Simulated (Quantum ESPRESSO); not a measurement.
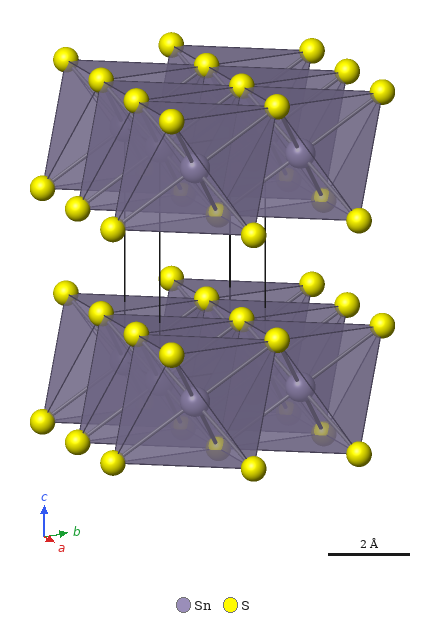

Fig. 1: The structure as given in the input (polyhedral view of the cell of the calculation, repeated 2 × 1 × 1, seen slightly off an axis; polyhedra are completed across the faces of the cell). An atom can appear more than once, as a periodic image.

## Band-structure run, with input and output: SnS2 (part 1 of 2)

- system: SnS2 (P-3m1, 3 atoms in the cell)
- method: Kohn-Sham DFT of a periodic cell, PBE, spin-orbit coupling, PseudoDojo 0.4 FR PBE standard, no spin polarisation (Quantum ESPRESSO 7.5)

The structure derives from an entry of the Crystallography Open Database.

What the program printed:
```
This program is part of the open-source Quantum ESPRESSO suite
     for quantum simulation of materials; please cite
         "P. Giannozzi et al., J. Phys.:Condens. Matter 21 395502 (2009);
         "P. Giannozzi et al., J. Phys.:Condens. Matter 29 465901 (2017);
         "P. Giannozzi et al., J. Chem. Phys. 152 154105 (2020);
          URL
     in publications or presentations arising from this work. More details at

     Message from routine setup:
     using ibrav=0 with symmetry is DISCOURAGED, use correct ibrav instead

     G-vector sticks info
     --------------------
     sticks:   dense  smooth     PW     G-vecs:    dense   smooth      PW
     Sum         931     931    265                37493    37493    5769

     Using Slab Decomposition

     bravais-lattice index     =            0
     lattice parameter (alat)  =       8.0000  a.u.
     unit-cell volume          =     454.1313 (a.u.)^3
     number of atoms/cell      =            3
     number of atomic types    =            2
     number of electrons       =        26.00
     number of Kohn-Sham states=           40
     kinetic-energy cutoff     =      72.0000  Ry
     charge density cutoff     =     288.0000  Ry
     scf convergence threshold =      6.0E-10
     mixing beta               =       0.5000
     number of iterations used =            8  plain     mixing
     Exchange-correlation= PBE
                           (   1   4   3   4   0   0   0)
     Non magnetic calculation with spin-orbit

     celldm(1)=   8.000000  celldm(2)=   0.000000  celldm(3)=   0.000000
     celldm(4)=   0.000000  celldm(5)=   0.000000  celldm(6)=   0.000000

     crystal axes: (cart. coord. in units of alat)
               a(1) = (   0.859589   0.000000   0.000000 )
               a(2) = (  -0.429795   0.744426   0.000000 )
               a(3) = (   0.000000   0.000000   1.386114 )

     reciprocal axes: (cart. coord. in units 2 pi/alat)
               b(1) = (  1.163346  0.671658 -0.000000 )
               b(2) = (  0.000000  1.343317  0.000000 )
               b(3) = (  0.000000 -0.000000  0.721441 )

     PseudoPot. # 1 for Sn read from file:
     Sn.upf
     Pseudo is Norm-conserving + core correction, Zval = 14.0
     Generated using ONCVPSP code by D. R. Hamann
     Using radial grid of 1668 points, 10 beta functions with:
                l(1) =   0
                l(2) =   0
                l(3) =   1
                l(4) =   1
                l(5) =   1
                l(6) =   1
                l(7) =   2
                l(8) =   2
                l(9) =   2
               l(10) =   2

     PseudoPot. # 2 for S  read from file:
     S.upf
     Pseudo is Norm-conserving + core correction, Zval =  6.0
     Generated using ONCVPSP code by D. R. Hamann
     Using radial grid of 1146 points, 10 beta functions with:
                l(1) =   0
                l(2) =   0
                l(3) =   1
                l(4) =   1
                l(5) =   1
                l(6) =   1
                l(7) =   2
                l(8) =   2
                l(9) =   2
               l(10) =   2

     atomic species   valence    mass     pseudopotential
     Sn               14.00   118.71000     Sn( 1.00)
     S                 6.00    32.06000     S ( 1.00)

     12 Sym. Ops., with inversion, found

   Cartesian axes

     site n.     atom                  positions (alat units)
         1        Sn     tau(   1) = (   0.0000000   0.0000000   0.0000000  )
         2        S      tau(   2) = (   0.4297946   0.2481420   1.0395856  )
         3        S      tau(   3) = (  -0.0000000   0.4962840   0.3465285  )

     number of k points=    40  Fermi-Dirac smearing, width (Ry)=  0.0037
                       cart. coord. in units 2pi/alat
        k(    1) = (   0.0000000   0.0000000   0.0000000), wk =   0.0031250
        k(    2) = (   0.0000000   0.0000000   0.1442883), wk =   0.0062500
        k(    3) = (   0.0000000   0.0000000   0.2885765), wk =   0.0062500
        k(    4) = (   0.0000000   0.1679146   0.0000000), wk =   0.0187500
        k(    5) = (   0.0000000   0.1679146   0.1442883), wk =   0.0187500
        k(    6) = (   0.0000000   0.1679146   0.2885765), wk =   0.0187500
        k(    7) = (   0.0000000   0.3358292   0.0000000), wk =   0.0187500
        k(    8) = (   0.0000000   0.3358292   0.1442883), wk =   0.0187500
        k(    9) = (   0.0000000   0.3358292   0.2885765), wk =   0.0187500
        k(   10) = (   0.0000000   0.5037438   0.0000000), wk =   0.0187500
        k(   11) = (   0.0000000   0.5037438   0.1442883), wk =   0.0187500
        k(   12) = (   0.0000000   0.5037438   0.2885765), wk =   0.0187500
        k(   13) = (   0.0000000  -0.6716584   0.0000000), wk =   0.0093750
        k(   14) = (   0.0000000  -0.6716584   0.1442883), wk =   0.0187500
        k(   15) = (   0.0000000  -0.6716584   0.2885765), wk =   0.0187500
        k(   16) = (   0.1454183   0.2518719   0.0000000), wk =   0.0187500
        k(   17) = (   0.1454183   0.2518719   0.1442883), wk =   0.0375000
        k(   18) = (   0.1454183   0.2518719   0.2885765), wk =   0.0375000
        k(   19) = (   0.1454183   0.4197865   0.0000000), wk =   0.0375000
        k(   20) = (   0.1454183   0.4197865   0.1442883), wk =   0.0375000
        k(   21) = (   0.1454183   0.4197865   0.2885765), wk =   0.0375000
        k(   22) = (   0.1454183   0.5877011   0.0000000), wk =   0.0375000
        k(   23) = (   0.1454183   0.5877011   0.1442883), wk =   0.0375000
        k(   24) = (   0.1454183   0.5877011   0.2885765), wk =   0.0375000
        k(   25) = (   0.2908366   0.5037438   0.0000000), wk =   0.0187500
        k(   26) = (   0.2908366   0.5037438   0.1442883), wk =   0.0375000
        k(   27) = (   0.2908366   0.5037438   0.2885765), wk =   0.0375000
        k(   28) = (   0.2908366   0.6716584   0.0000000), wk =   0.0187500
        k(   29) = (   0.2908366   0.6716584   0.1442883), wk =   0.0375000
        k(   30) = (   0.2908366   0.6716584   0.2885765), wk =   0.0375000
        k(   31) = (   0.0000000   0.1679146  -0.1442883), wk =   0.0187500
        k(   32) = (   0.0000000   0.1679146  -0.2885765), wk =   0.0187500
        k(   33) = (   0.0000000   0.3358292  -0.1442883), wk =   0.0187500
        k(   34) = (   0.0000000   0.3358292  -0.2885765), wk =   0.0187500
        k(   35) = (   0.0000000   0.5037438  -0.1442883), wk =   0.0187500
        k(   36) = (   0.0000000   0.5037438  -0.2885765), wk =   0.0187500
        k(   37) = (  -0.1454183   0.4197865  -0.1442883), wk =   0.0375000
        k(   38) = (  -0.1454183   0.4197865  -0.2885765), wk =   0.0375000
        k(   39) = (  -0.1454183   0.5877011  -0.1442883), wk =   0.0375000
        k(   40) = (  -0.1454183   0.5877011  -0.2885765), wk =   0.0375000

     Dense  grid:    37493 G-vectors     FFT dimensions: (  40,  40,  60)

     Initial potential from superposition of free atoms

     starting charge      25.9984, renormalised to      26.0000
     Starting wfcs are   34 randomized atomic wfcs +    6 random wfcs

     Self-consistent Calculation

     iteration #  1     ecut=    72.00 Ry     beta= 0.50
     Davidson diagonalization with overlap
     ethr =  1.00E-02,  avg # of iterations =  5.5

     Threshold (ethr) on eigenvalues was too large:
     Diagonalizing with lowered threshold

     Davidson diagonalization with overlap
     ethr =  4.99E-04,  avg # of iterations =  2.5

     total energy              =    -201.72815862 Ry
     estimated scf accuracy    <       0.12878917 Ry

     iteration #  2     ecut=    72.00 Ry     beta= 0.50
     Davidson diagonalization with overlap
     ethr =  4.95E-04,  avg # of iterations =  2.1

     total energy              =    -201.75310522 Ry
     estimated scf accuracy    <       0.02372998 Ry

     iteration #  3     ecut=    72.00 Ry     beta= 0.50
     Davidson diagonalization with overlap
     ethr =  9.13E-05,  avg # of iterations =  4.9

     total energy              =    -201.75841613 Ry
     estimated scf accuracy    <       0.00343481 Ry

     iteration #  4     ecut=    72.00 Ry     beta= 0.50
     Davidson diagonalization with overlap
     ethr =  1.32E-05,  avg # of iterations =  5.0

     total energy              =    -201.75883431 Ry
     estimated scf accuracy    <       0.00038613 Ry

     iteration #  5     ecut=    72.00 Ry     beta= 0.50
     Davidson diagonalization with overlap
     ethr =  1.49E-06,  avg # of iterations =  4.9

     total energy              =    -201.75885214 Ry
     estimated scf accuracy    <       0.00000934 Ry

     iteration #  6     ecut=    72.00 Ry     beta= 0.50
     Davidson diagonalization with overlap
     ethr =  3.59E-08,  avg # of iterations =  2.9

     total energy              =    -201.75885610 Ry
     estimated scf accuracy    <       0.00000077 Ry

     iteration #  7     ecut=    72.00 Ry     beta= 0.50
     Davidson diagonalization with overlap
     ethr =  2.97E-09,  avg # of iterations =  2.5

     total energy              =    -201.75885626 Ry
     estimated scf accuracy    <       0.00000008 Ry

     iteration #  8     ecut=    72.00 Ry     beta= 0.50
     Davidson diagonalization with overlap
     ethr =  3.17E-10,  avg # of iterations =  3.2

     total energy              =    -201.75885629 Ry
     estimated scf accuracy    <       0.00000004 Ry

     iteration #  9     ecut=    72.00 Ry     beta= 0.50
     Davidson diagonalization with overlap
     ethr =  1.50E-10,  avg # of iterations =  2.0

     total energy              =    -201.75885629 Ry
     estimated scf accuracy    <          1.6E-09 Ry

     iteration # 10     ecut=    72.00 Ry     beta= 0.50
     Davidson diagonalization with overlap
     ethr =  5.98E-12,  avg # of iterations =  3.0

     End of self-consistent calculation

          k = 0.0000 0.0000 0.0000 (  4685 PWs)   bands (ev):

   -14.7650 -14.7650 -14.7320 -14.7320 -13.7501 -13.7501 -13.7003 -13.7003
   -13.6949 -13.6949  -7.0824  -7.0824  -4.9935  -4.9935   1.1308   1.1308
     6.0634   6.0634   6.2222   6.2222   6.3944   6.3944   6.4393   6.4393
     6.8169   6.8169   8.7692   8.7692  10.4326  10.4326  12.0434  12.0434
    12.4319  12.4319  15.6998  15.6998  16.2680  16.2680  16.2824  16.2824

          k = 0.0000 0.0000 0.1443 (  4698 PWs)   bands (ev):

   -14.7650 -14.7650 -14.7320 -14.7320 -13.7501 -13.7501 -13.7003 -13.7003
   -13.6948 -13.6948  -7.0285  -7.0285  -5.1204  -5.1204   1.4457   1.4457
     5.9806   5.9806   6.1368   6.1368   6.1812   6.1812   6.4487   6.4487
     6.4966   6.4966   9.2858   9.2858  10.4594  10.4594  11.9535  11.9535
    12.3356  12.3356  15.7255  15.7255  16.0397  16.0397  16.0530  16.0530

          k = 0.0000 0.0000 0.2886 (  4698 PWs)   bands (ev):

   -14.7650 -14.7650 -14.7320 -14.7320 -13.7501 -13.7501 -13.7003 -13.7003
   -13.6948 -13.6948  -6.9277  -6.9277  -5.3316  -5.3316   2.0888   2.0888
     5.0441   5.0441   5.9994   5.9994   6.1365   6.1365   6.5222   6.5222
     6.5682   6.5682   9.8448   9.8448  10.4943  10.4943  11.8179  11.8179
    12.1897  12.1897  15.5961  15.5961  15.7534  15.7535  15.7691  15.7691

          k = 0.0000 0.1679 0.0000 (  4684 PWs)   bands (ev):

   -14.7634 -14.7634 -14.7331 -14.7331 -13.7478 -13.7478 -13.7053 -13.7053
   -13.6919 -13.6919  -6.9060  -6.9060  -4.8709  -4.8709   1.1783   1.1783
     4.8339   4.8339   5.6012   5.6012   5.8016   5.8016   6.6309   6.6309
     6.8025   6.8025   9.5501   9.5501  11.1075  11.1075  11.9859  11.9859
    12.5936  12.5936  15.1390  15.1390  15.9516  15.9516  16.4574  16.4574

          k = 0.0000 0.1679 0.1443 (  4683 PWs)   bands (ev):

   -14.7634 -14.7634 -14.7331 -14.7331 -13.7478 -13.7478 -13.7053 -13.7053
   -13.6919 -13.6919  -6.8525  -6.8525  -4.9925  -4.9925   1.4323   1.4323
     4.9132   4.9132   5.6808   5.6808   5.7567   5.7567   6.3124   6.3124
     6.5307   6.5307   9.6071   9.6071  11.2061  11.2061  12.1481  12.1481
    12.6854  12.6854  15.0719  15.0719  15.5960  15.5960  16.1223  16.1223

          k = 0.0000 0.1679 0.2886 (  4693 PWs)   bands (ev):

   -14.7634 -14.7634 -14.7330 -14.7330 -13.7478 -13.7478 -13.7053 -13.7053
   -13.6918 -13.6918  -6.7527  -6.7527  -5.1959  -5.1959   1.9394   1.9394
     5.0527   5.0527   5.1738   5.1738   5.7153   5.7153   6.0155   6.0155
     6.5022   6.5022   9.7501   9.7501  11.2795  11.2795  12.3369  12.3369
    12.6441  12.6441  14.6864  14.6864  15.5790  15.5790  16.0196  16.0196

          k = 0.0000 0.3358 0.0000 (  4682 PWs)   bands (ev):

   -14.7616 -14.7616 -14.7348 -14.7348 -13.7493 -13.7493 -13.7117 -13.7117
   -13.6818 -13.6818  -6.3984  -6.3984  -4.5803  -4.5803   1.0705   1.0705
     3.2984   3.2984   4.5929   4.5929   4.9201   4.9201   6.5968   6.5968
     6.6561   6.6561   9.4157   9.4157  11.4810  11.4810  12.8995  12.8995
    13.1885  13.1885  13.9887  13.9887  15.5751  15.5751  17.0154  17.0155

          k = 0.0000 0.3358 0.1443 (  4700 PWs)   bands (ev):

   -14.7616 -14.7616 -14.7348 -14.7348 -13.7493 -13.7493 -13.7118 -13.7118
   -13.6818 -13.6818  -6.3464  -6.3464  -4.6813  -4.6813   1.0792   1.0792
     3.6534   3.6534   4.6226   4.6226   4.9868   4.9868   6.1880   6.1880
     6.5068   6.5068   9.0656   9.0656  11.7332  11.7332  13.1888  13.1888
    13.6595  13.6595  14.2288  14.2288  15.5352  15.5352  16.3657  16.3657

          k = 0.0000 0.3358 0.2886 (  4691 PWs)   bands (ev):

   -14.7616 -14.7616 -14.7348 -14.7348 -13.7494 -13.7494 -13.7118 -13.7118
   -13.6818 -13.6818  -6.2513  -6.2513  -4.8556  -4.8556   1.2576   1.2576
     3.6939   3.6939   4.9895   4.9895   5.0853   5.0853   5.5562   5.5562
     6.3798   6.3798   9.0206   9.0206  11.9587  11.9587  13.2311  13.2311
    13.4375  13.4375  14.2372  14.2372  15.7583  15.7583  16.5021  16.5024

          k = 0.0000 0.5037 0.0000 (  4696 PWs)   bands (ev):

   -14.7634 -14.7634 -14.7346 -14.7346 -13.7592 -13.7592 -13.7111 -13.7111
   -13.6684 -13.6684  -5.6637  -5.6637  -4.3780  -4.3780   0.3492   0.3492
     2.6425   2.6425   3.9614   3.9614   4.4105   4.4105   6.1308   6.1308
     6.5430   6.5430   8.7462   8.7462  11.4160  11.4160  12.9384  12.9384
    12.9942  12.9942  14.2141  14.2141  16.5946  16.5946  17.4222  17.4223

          k = 0.0000 0.5037 0.1443 (  4684 PWs)   bands (ev):

   -14.7634 -14.7634 -14.7346 -14.7346 -13.7592 -13.7592 -13.7112 -13.7112
   -13.6683 -13.6683  -5.6187  -5.6187  -4.4342  -4.4342   0.2290   0.2290
     2.7440   2.7440   4.2658   4.2658   4.4798   4.4798   5.9665   5.9665
     6.4063   6.4063   8.4416   8.4416  11.5210  11.5210  13.2530  13.2530
    13.3936  13.3936  14.2075  14.2075  16.2417  16.2417  17.1909  17.1909

          k = 0.0000 0.5037 0.2886 (  4693 PWs)   bands (ev):

   -14.7635 -14.7635 -14.7346 -14.7346 -13.7593 -13.7593 -13.7112 -13.7112
   -13.6683 -13.6683  -5.5377  -5.5377  -4.5423  -4.5423   0.2236   0.2236
     2.5028   2.5028   4.5388   4.5388   4.9464   4.9464   5.7871   5.7871
     6.2286   6.2286   8.3791   8.3791  11.7344  11.7344  12.9719  12.9719
    13.5214  13.5214  13.7032  13.7032  16.9920  16.9920  17.6187  17.6189

          k = 0.0000-0.6717 0.0000 (  4694 PWs)   bands (ev):

   -14.7652 -14.7652 -14.7340 -14.7340 -13.7644 -13.7644 -13.7099 -13.7099
   -13.6620 -13.6620  -5.1418  -5.1418  -4.4647  -4.4647  -0.0839  -0.0839
     2.3780   2.3780   4.0107   4.0107   4.2416   4.2416   5.7475   5.7475
     6.4925   6.4925   8.5189   8.5189  11.2696  11.2696  12.7218  12.7218
    12.9155  12.9155  14.4324  14.4324  17.2278  17.2278  17.8454  17.8454

          k = 0.0000-0.6717 0.1443 (  4674 PWs)   bands (ev):

   -14.7652 -14.7652 -14.7340 -14.7340 -13.7644 -13.7644 -13.7099 -13.7099
   -13.6620 -13.6620  -5.1096  -5.1096  -4.4860  -4.4860  -0.1456  -0.1456
     2.2043   2.2043   4.2102   4.2102   4.3540   4.3540   5.9895   5.9895
     6.3729   6.3729   8.3222   8.3222  11.3262  11.3262  12.9696  12.9696
    13.1871  13.1871  13.6344  13.6344  17.0113  17.0113  18.3640  18.3640

          k = 0.0000-0.6717 0.2886 (  4686 PWs)   bands (ev):

   -14.7652 -14.7652 -14.7340 -14.7340 -13.7645 -13.7645 -13.7099 -13.7099
   -13.6620 -13.6620  -5.0504  -5.0504  -4.5279  -4.5279  -0.2361  -0.2361
     1.9612   1.9612   4.3511   4.3511   4.8524   4.8524   6.0940   6.0940
     6.1789   6.1789   8.2577   8.2577  11.4861  11.4861  12.4625  12.4625
    13.1928  13.1928  13.6705  13.6705  17.2790  17.2790  18.7113  18.7115

          k = 0.1454 0.2519 0.0000 (  4695 PWs)   bands (ev):

   -14.7614 -14.7614 -14.7346 -14.7346 -13.7473 -13.7473 -13.7106 -13.7106
   -13.6860 -13.6860  -6.5629  -6.5629  -4.6621  -4.6621   1.1605   1.1605
     3.9135   3.9135   4.1892   4.1892   5.9129   5.9129   6.0199   6.0199
     6.7754   6.7754   9.7865   9.7865  11.8771  11.8771  12.1748  12.1748
    13.0747  13.0747  14.3912  14.3912  14.9912  14.9912  16.9999  17.0000

          k = 0.1454 0.2519 0.1443 (  4686 PWs)   bands (ev):

   -14.7614 -14.7614 -14.7346 -14.7346 -13.7473 -13.7473 -13.7106 -13.7106
   -13.6860 -13.6860  -6.5109  -6.5109  -4.7713  -4.7713   1.3165   1.3165
     3.9709   3.9709   4.3016   4.3016   5.6644   5.6644   6.0227   6.0227
     6.6170   6.6170   9.7230   9.7230  11.8982  11.8982  12.3436  12.3436
    13.1870  13.1870  14.1978  14.1978  15.4274  15.4274  16.2212  16.2212

          k = 0.1454 0.2519 0.2886 (  4683 PWs)   bands (ev):

   -14.7614 -14.7614 -14.7346 -14.7346 -13.7474 -13.7474 -13.7106 -13.7106
   -13.6859 -13.6859  -6.4137  -6.4137  -4.9564  -4.9564   1.5742   1.5742
     4.0764   4.0764   4.5715   4.5715   5.3393   5.3393   5.9101   5.9101
     6.2723   6.2723   9.6704   9.6704  11.8473  11.8473  12.8270  12.8270
    13.2398  13.2398  14.0728  14.0728  15.4511  15.4511  16.4066  16.4066

          k = 0.1454 0.4198 0.0000 (  4684 PWs)   bands (ev):

   -14.7605 -14.7605 -14.7360 -14.7360 -13.7525 -13.7525 -13.7133 -13.7133
   -13.6754 -13.6754  -5.9298  -5.9298  -4.4003  -4.4003   0.6777   0.6777
     2.9774   2.9774   3.6372   3.6372   4.8627   4.8627   5.8340   5.8340
     6.5108   6.5108   9.3148   9.3148  12.2388  12.2388  12.8577  12.8577
    13.5326  13.5326  13.8174  13.8174  15.0246  15.0246  17.4148  17.4148

          k = 0.1454 0.4198 0.1443 (  4690 PWs)   bands (ev):

   -14.7606 -14.7606 -14.7361 -14.7361 -13.7526 -13.7526 -13.7134 -13.7134
   -13.6753 -13.6753  -5.8818  -5.8818  -4.4774  -4.4774   0.6279   0.6279
     3.1852   3.1852   3.6717   3.6717   5.0327   5.0327   5.4701   5.4701
     6.5479   6.5479   9.1644   9.1644  12.2641  12.2641  12.8018  12.8018
    13.9160  13.9160  14.2026  14.2026  14.9704  14.9704  16.9938  16.9938

          k = 0.1454 0.4198 0.2886 (  4681 PWs)   bands (ev):

   -14.7606 -14.7606 -14.7361 -14.7361 -13.7526 -13.7526 -13.7134 -13.7134
   -13.6753 -13.6753  -5.7937  -5.7937  -4.6156  -4.6156   0.6765   0.6765
     3.0155   3.0155   3.9756   3.9756   4.9976   4.9976   5.6252   5.6252
     6.3173   6.3173   9.1849   9.1849  12.3289  12.3289  12.8281  12.8281
    13.5246  13.5246  14.2155  14.2155  15.5847  15.5847  16.5816  16.5816
```

Cost: the PBE band structure with spin-orbit coupling behind this (3 atoms in its input) took 12 min of wall time on one thread of Arm Neoverse V1. The host was shared with other jobs, which can slow a run.
